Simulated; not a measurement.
# Zn18CO18 (charge +1): geometry relaxation (part 3 of 4)

The same run, continued: Zn18CO18 (defect cell, 37 atoms in the cell, total charge +1); DFT PBE, scalar-relativistic, plane waves, PAW, spin-polarised; cutoff 420 eV, 2×2×2 k-mesh, Gaussian smearing of 0.01 eV, collinear spins. The structure derives from a Materials Project entry. It belongs to a series of runs on one base structure; here: C interstitial, charge +1, atoms relaxed at the host's cell.

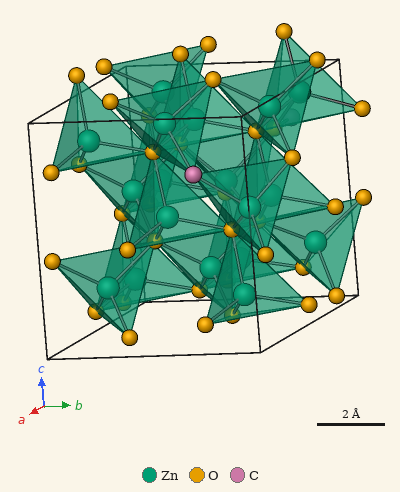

**Figure 1.** The geometry at step 5 of the log (polyhedral view of the cell of the calculation, seen slightly off an axis; polyhedra are completed across the faces of the cell).

**Output, continued**
```
  k-point 1 ↑: bands = ["-15.7717", "-10.7891", "-10.6222", "-10.5643", "-10.4625", "-10.4385", "-10.3582", "-10.3146", "-10.2799", "-10.2562", "-10.2252", "-10.1905", "-10.1725", "-10.1457", "-10.0942", "-10.0585", "-10.0482", "-10.0147", "-2.7427", "-0.2450", "-0.0139", "0.3533", "0.9023", "0.9373", "0.9831", "1.0056", "1.0427", "1.0549", "1.0931", "1.1177", "1.1429", "1.1725", "1.2064", "1.2352", "1.2388", "1.2586", "1.2976", "1.3114", "1.3406", "1.3602",
      "1.3881", "1.4142", "1.4369", "1.4874", "1.4883", "1.5209", "1.5327", "1.5687", "1.5856", "1.6016", "1.6235", "1.6459", "1.6648", "1.6802", "1.6958", "1.7471", "1.7637", "1.7749", "1.8013", "1.8104", "1.8435", "1.8525", "1.8885", "1.9058", "1.9118", "1.9438", "1.9772", "1.9836", "2.0064", "2.0251", "2.0693", "2.1178", "2.1535", "2.1880", "2.2169", "2.2603", "2.2823", "2.2961", "2.3325", "2.3524",
      "2.3954", "2.4594", "2.5000", "2.5131", "2.5421", "2.5484", "2.5645", "2.5903", "2.6006", "2.6311", "2.6398", "2.6481", "2.6506", "2.6797", "2.6829", "2.6948", "2.7104", "2.7256", "2.7356", "2.7553", "2.7674", "2.7875", "2.7978", "2.8076", "2.8166", "2.8320", "2.8509", "2.8702", "2.8877", "2.9021", "2.9750", "3.0553", "3.1266", "3.2197", "3.2669", "3.3247", "3.4752", "3.5114", "3.6061", "3.6482",
      "3.7257", "3.7472", "3.8318", "3.9917", "4.2084", "4.3035", "4.3797", "4.4400", "4.4765", "4.6524", "4.6924", "4.7494", "4.7756", "4.8005", "4.8802", "4.9470", "5.0624", "5.1664", "5.1935", "5.2604", "5.3372", "5.3899", "5.4626", "5.5549", "5.5958", "5.6480", "5.7327", "5.7457", "5.8287", "5.8429", "5.9083", "5.9169", "5.9670", "6.0246", "6.0918", "6.1413", "6.1809", "6.1913", "6.2583", "6.3822",
      "6.4156", "6.6468", "6.7339", "8.1901", "9.1141", "9.4010", "10.6701", "11.0004", "11.2376", "11.6670", "12.4089", "12.5732", "12.6626", "12.8755", "12.9753", "13.2419", "13.4026", "13.4681", "13.5984", "13.6849", "13.8928", "14.4260", "14.6879", "14.7680", "15.0199", "15.0589", "15.1431", "15.2079", "15.3117", "15.3844", "15.4879", "15.5292", "15.6096", "15.7909", "15.8396", "16.0286", "16.3178", "16.5039", "16.6799", "16.9767",
      "17.0516", "17.1746"]
  k-point 2 ↑: bands = ["-15.7717", "-10.7890", "-10.6223", "-10.5643", "-10.4622", "-10.4387", "-10.3583", "-10.3145", "-10.2800", "-10.2562", "-10.2254", "-10.1902", "-10.1725", "-10.1457", "-10.0942", "-10.0585", "-10.0481", "-10.0147", "-2.7427", "-0.2450", "-0.0139", "0.3533", "0.9023", "0.9374", "0.9831", "1.0057", "1.0426", "1.0548", "1.0932", "1.1176", "1.1429", "1.1725", "1.2063", "1.2352", "1.2388", "1.2586", "1.2976", "1.3114", "1.3406", "1.3600",
      "1.3882", "1.4142", "1.4368", "1.4875", "1.4883", "1.5209", "1.5327", "1.5687", "1.5857", "1.6016", "1.6235", "1.6459", "1.6647", "1.6803", "1.6959", "1.7470", "1.7636", "1.7749", "1.8012", "1.8103", "1.8435", "1.8525", "1.8884", "1.9058", "1.9119", "1.9439", "1.9772", "1.9836", "2.0064", "2.0251", "2.0694", "2.1178", "2.1535", "2.1881", "2.2169", "2.2603", "2.2822", "2.2961", "2.3325", "2.3524",
      "2.3955", "2.4593", "2.5000", "2.5132", "2.5421", "2.5483", "2.5645", "2.5903", "2.6006", "2.6311", "2.6398", "2.6481", "2.6507", "2.6797", "2.6829", "2.6948", "2.7104", "2.7256", "2.7356", "2.7554", "2.7674", "2.7875", "2.7978", "2.8076", "2.8166", "2.8320", "2.8509", "2.8702", "2.8877", "2.9020", "2.9750", "3.0554", "3.1265", "3.2197", "3.2668", "3.3246", "3.4753", "3.5115", "3.6061", "3.6480",
      "3.7258", "3.7473", "3.8318", "3.9917", "4.2084", "4.3035", "4.3797", "4.4400", "4.4764", "4.6524", "4.6926", "4.7493", "4.7755", "4.8005", "4.8802", "4.9471", "5.0624", "5.1663", "5.1936", "5.2604", "5.3372", "5.3898", "5.4626", "5.5549", "5.5958", "5.6481", "5.7325", "5.7456", "5.8287", "5.8429", "5.9082", "5.9169", "5.9671", "6.0248", "6.0917", "6.1413", "6.1810", "6.1913", "6.2583", "6.3822",
      "6.4155", "6.6468", "6.7340", "8.1902", "9.1141", "9.4010", "10.6700", "11.0003", "11.2377", "11.6672", "12.4087", "12.5732", "12.6627", "12.8754", "12.9753", "13.2418", "13.4026", "13.4682", "13.5985", "13.6850", "13.8926", "14.4261", "14.6877", "14.7682", "15.0200", "15.0592", "15.1430", "15.2075", "15.3120", "15.3841", "15.4878", "15.5292", "15.6096", "15.7911", "15.8393", "16.0287", "16.3175", "16.5039", "16.6800", "16.9767",
      "17.0517", "17.1744"]
  k-point 3 ↓: bands = ["-15.4685", "-10.7832", "-10.5840", "-10.5498", "-10.4773", "-10.4185", "-10.3489", "-10.2885", "-10.2626", "-10.2293", "-10.2152", "-10.2021", "-10.1386", "-10.1233", "-10.0919", "-10.0556", "-10.0426", "-10.0088", "-2.3294", "-0.1263", "0.5473", "0.5564", "0.9077", "0.9631", "0.9896", "1.0138", "1.0389", "1.0817", "1.1324", "1.1429", "1.1670", "1.1892", "1.1914", "1.1985", "1.2665", "1.3007", "1.3014", "1.3434", "1.3522", "1.3799",
      "1.4026", "1.4399", "1.4663", "1.5019", "1.5038", "1.5284", "1.5630", "1.5812", "1.6111", "1.6141", "1.6270", "1.6468", "1.6613", "1.6966", "1.7285", "1.7563", "1.7628", "1.7700", "1.7904", "1.7977", "1.8495", "1.8594", "1.8824", "1.9206", "1.9208", "1.9593", "1.9826", "1.9924", "2.0214", "2.0372", "2.0894", "2.1221", "2.1271", "2.1943", "2.2441", "2.2686", "2.2724", "2.3253", "2.3563", "2.3904",
      "2.3926", "2.4587", "2.5095", "2.5185", "2.5506", "2.5576", "2.5812", "2.5930", "2.6153", "2.6322", "2.6467", "2.6573", "2.6820", "2.6948", "2.7033", "2.7076", "2.7291", "2.7326", "2.7442", "2.7587", "2.7773", "2.7875", "2.8008", "2.8104", "2.8136", "2.8372", "2.8545", "2.8689", "2.8722", "2.8941", "2.9984", "3.0885", "3.1629", "3.2371", "3.2705", "3.3017", "3.4894", "3.5358", "3.6020", "3.6763",
      "3.7245", "3.7634", "3.9838", "3.9864", "4.2612", "4.2999", "4.3205", "4.5091", "4.5170", "4.6640", "4.7298", "4.7597", "4.7618", "4.7987", "4.8991", "4.9162", "5.0958", "5.1476", "5.2679", "5.3242", "5.3616", "5.4377", "5.4869", "5.5557", "5.5851", "5.6672", "5.7024", "5.7522", "5.8254", "5.8663", "5.9086", "5.9394", "5.9417", "6.0423", "6.0873", "6.1234", "6.2117", "6.2223", "6.2833", "6.3598",
      "6.4278", "6.6810", "6.7416", "9.1229", "9.1713", "9.5793", "10.6479", "11.1214", "11.1643", "11.6794", "12.3421", "12.6853", "12.7577", "12.9602", "12.9874", "13.1850", "13.3112", "13.4509", "13.5497", "13.6705", "13.9951", "14.5587", "14.6350", "14.7574", "14.9012", "15.1253", "15.1459", "15.3474", "15.3776", "15.3960", "15.4792", "15.6490", "15.6797", "15.8033", "15.8721", "16.2530", "16.3160", "16.5358", "16.7300", "16.9918",
      "17.1758", "17.2006"]
--- Relaxed structure (5 steps of the walk, 5 accepted, 0 SCFs on fresh bases) ---
  F+E_penalty+E_count = -70218.03122837 eV   max|allowed force component| = 1.130e-2 eV/Å
  atoms:
    - { symbol: Zn, position: [0.26804738207139134, 0.9486520586321328, 0.2921529913543536] }
    - { symbol: Zn, position: [0.2680698868659854, 0.2926272728207844, 0.9483186439657765] }
    - { symbol: Zn, position: [0.9103928190705142, 0.9619623429881915, 0.5955786264529013] }
    - { symbol: Zn, position: [0.3112035495290898, 0.5743201894540162, 0.5738815812113136] }
    - { symbol: Zn, position: [0.9313343381783064, 0.2790979854239962, 0.27870903254156154] }
    - { symbol: Zn, position: [0.6175203667733316, 0.9530384847190488, 0.9526024388939791] }
    - { symbol: Zn, position: [0.9104026940149708, 0.5960140382034065, 0.9615353066658647] }
    - { symbol: Zn, position: [0.6034472576399795, 0.2760068535639175, 0.6098516851471468] }
    - { symbol: Zn, position: [0.603508562213842, 0.6102489164352214, 0.27555378927980156] }
    - { symbol: Zn, position: [0.5435746394364196, 0.22370561430546387, 0.2232687615713631] }
    - { symbol: Zn, position: [0.5433131018217292, 0.560271116860407, 0.8903280756775579] }
    - { symbol: Zn, position: [0.20916964594504894, 0.21986100219786747, 0.5595209667464585] }
    - { symbol: Zn, position: [0.5433171945306812, 0.8907505293478963, 0.5597683404170333] }
    - { symbol: Zn, position: [0.20917299329343347, 0.5599303830228463, 0.21949089756443857] }
    - { symbol: Zn, position: [0.8836670209468399, 0.22161925948917877, 0.8912879419590776] }
    - { symbol: Zn, position: [0.26279294540868575, 0.9289333120634444, 0.9284512504050073] }
    - { symbol: Zn, position: [0.8751775796855708, 0.5572887886408513, 0.5569049472870164] }
    - { symbol: Zn, position: [0.8836886312415553, 0.8916903848719929, 0.2211941911559867] }
    - { symbol: O, position: [0.14585132214744398, 0.8227873403039728, 0.15902913169464655] }
    - { symbol: O, position: [0.14585909678092107, 0.15955181181426248, 0.8223852622484948] }
    - { symbol: O, position: [0.8027361047090915, 0.8176533516999217, 0.4789467235276621] }
    - { symbol: O, position: [0.13865462374932694, 0.4842075839709613, 0.4838160127359207] }
    - { symbol: O, position: [0.8060400232068312, 0.15252412845736918, 0.15211934375005723] }
    - { symbol: O, position: [0.49913494452009044, 0.8239073106531314, 0.8234168931305194] }
    - { symbol: O, position: [0.8027154028206022, 0.47937113501089534, 0.8172561774730119] }
    - { symbol: O, position: [0.47164141671389, 0.15263163518997183, 0.485744993624148] }
    - { symbol: O, position: [0.47163430685768926, 0.48618234544317285, 0.1521946242443455] }
    - { symbol: O, position: [0.41424555361967075, 0.09627801987906412, 0.09587196886517399] }
    - { symbol: O, position: [0.42582598819416007, 0.4277241021612219, 0.7633683642181104] }
    - { symbol: O, position: [0.08103055680574675, 0.1001956823017305, 0.43214851063043147] }
    - { symbol: O, position: [0.4258543260755769, 0.7637698848278938, 0.42723752001929727] }
    - { symbol: O, position: [0.08100485336463549, 0.43257962205093037, 0.0998404263291134] }
    - { symbol: O, position: [0.7529322178795925, 0.10520994404722173, 0.7635953100452854] }
    - { symbol: O, position: [0.1933702071702208, 0.7629957511644316, 0.7624507039514279] }
    - { symbol: O, position: [0.7512232460062165, 0.43011455479990013, 0.42970517636768757] }
    - { symbol: O, position: [0.7529339553166954, 0.764047511547496, 0.10475690799089804] }
    - { symbol: C, position: [1.0346694162942258, 0.7704203845357884, 0.7700046514571293] }
--- Löwdin populations: 37 sites ---
  site symbol       q [e]    m [muB]
     0     Zn     10.5743     0.0003
     1     Zn     10.5743     0.0003
     2     Zn     10.5645     0.0392
     3     Zn     10.5787    -0.0002
     4     Zn     10.5742     0.0014
     5     Zn     10.5690     0.0000
     6     Zn     10.5645     0.0392
     7     Zn     10.5749     0.0013
     8     Zn     10.5749     0.0013
     9     Zn     10.5792     0.0001
    10     Zn     10.5669     0.0013
    11     Zn     10.5712     0.0003
    12     Zn     10.5669     0.0013
    13     Zn     10.5712     0.0003
    14     Zn     10.5653     0.0005
    15     Zn     10.5750     0.0004
    16     Zn     10.5605    -0.0002
    17     Zn     10.5653     0.0005
    18      O      7.2381     0.0008
    19      O      7.2381     0.0008
    20      O      7.2327     0.0240
    21      O      7.2289     0.0003
    22      O      7.2341     0.0004
    23      O      7.2317     0.0006
    24      O      7.2328     0.0240
    25      O      7.2323     0.0005
    26      O      7.2322     0.0005
    27      O      7.2323     0.0007
    28      O      7.2343     0.0023
    29      O      7.2340     0.0193
    30      O      7.2343     0.0023
    31      O      7.2340     0.0193
    32      O      7.2355     0.0224
    33      O      6.3370     0.2541
    34      O      7.2363     0.0007
    35      O      7.2355     0.0223
    36      C      4.3504     0.4761
  spilling = 0.009373 (of n_electrons = 327.000000)
```

**File populations.tsv**
```
# site	symbol	l	j	q_up	q_dn
# orbitals = lowdin
# n_electrons = 327.000000
# spilling = 0.009373
0	Zn	0_4S	-	0.299106	0.298917
0	Zn	2_3D	-	4.988177	4.988078
1	Zn	0_4S	-	0.299107	0.298917
1	Zn	2_3D	-	4.988174	4.988075
2	Zn	0_4S	-	0.323022	0.303614
2	Zn	2_3D	-	4.978837	4.959073
3	Zn	0_4S	-	0.310460	0.310488
3	Zn	2_3D	-	4.978787	4.978973
4	Zn	0_4S	-	0.299461	0.298982
4	Zn	2_3D	-	4.988317	4.987423
5	Zn	0_4S	-	0.297034	0.297222
5	Zn	2_3D	-	4.987463	4.987234
6	Zn	0_4S	-	0.323019	0.303611
6	Zn	2_3D	-	4.978828	4.959074
7	Zn	0_4S	-	0.300861	0.300154
7	Zn	2_3D	-	4.987248	4.986662
8	Zn	0_4S	-	0.300859	0.300154
8	Zn	2_3D	-	4.987247	4.986662
9	Zn	0_4S	-	0.300751	0.300606
9	Zn	2_3D	-	4.988930	4.988929
10	Zn	0_4S	-	0.296226	0.295414
10	Zn	2_3D	-	4.987862	4.987398
11	Zn	0_4S	-	0.297290	0.297201
11	Zn	2_3D	-	4.988446	4.988254
12	Zn	0_4S	-	0.296223	0.295409
12	Zn	2_3D	-	4.987862	4.987398
13	Zn	0_4S	-	0.297286	0.297198
13	Zn	2_3D	-	4.988445	4.988253
14	Zn	0_4S	-	0.295144	0.294879
14	Zn	2_3D	-	4.987778	4.987514
15	Zn	0_4S	-	0.306456	0.306472
15	Zn	2_3D	-	4.981214	4.980846
16	Zn	0_4S	-	0.292946	0.293362
16	Zn	2_3D	-	4.987194	4.987012
17	Zn	0_4S	-	0.295138	0.294873
17	Zn	2_3D	-	4.987777	4.987512
18	O	0_2S	-	0.935180	0.935139
18	O	1_2P	-	2.684285	2.683537
19	O	0_2S	-	0.935189	0.935147
19	O	1_2P	-	2.684269	2.683523
20	O	0_2S	-	0.937295	0.935340
20	O	1_2P	-	2.691085	2.669015
21	O	0_2S	-	0.936229	0.936153
21	O	1_2P	-	2.678381	2.678107
22	O	0_2S	-	0.937462	0.937338
22	O	1_2P	-	2.679799	2.679523
23	O	0_2S	-	0.935277	0.935261
23	O	1_2P	-	2.680860	2.680270
24	O	0_2S	-	0.937289	0.935337
24	O	1_2P	-	2.691089	2.669043
25	O	0_2S	-	0.938012	0.937890
25	O	1_2P	-	2.678386	2.677962
26	O	0_2S	-	0.938013	0.937892
26	O	1_2P	-	2.678383	2.677959
27	O	0_2S	-	0.941161	0.941091
27	O	1_2P	-	2.675341	2.674698
28	O	0_2S	-	0.934377	0.934105
28	O	1_2P	-	2.683898	2.681893
29	O	0_2S	-	0.935650	0.933854
29	O	1_2P	-	2.691009	2.673502
30	O	0_2S	-	0.934374	0.934102
30	O	1_2P	-	2.683902	2.681902
31	O	0_2S	-	0.935653	0.933853
31	O	1_2P	-	2.691018	2.673489
32	O	0_2S	-	0.935558	0.933556
32	O	1_2P	-	2.693368	2.672990
33	O	0_2S	-	0.834028	0.830104
33	O	1_2P	-	2.461489	2.211340
34	O	0_2S	-	0.937100	0.936970
34	O	1_2P	-	2.681401	2.680804
35	O	0_2S	-	0.935550	0.933553
35	O	1_2P	-	2.693366	2.673021
36	C	0_2S	-	0.753222	0.744460
36	C	1_2P	-	1.659991	1.192691
```

Timing: the PBE relaxation behind this (37 atoms in its input) took 5.1 min of wall time on 4 threads of Arm Neoverse V2, with a peak memory of 2.1 GiB. Command: `dft run input.yaml --threads 4 --pin off --max-ram 10240MiB --backend cpu --events-out ev --progress --plain --runs-dir out`. The machine was shared, so the time is rough. The program was a development build.
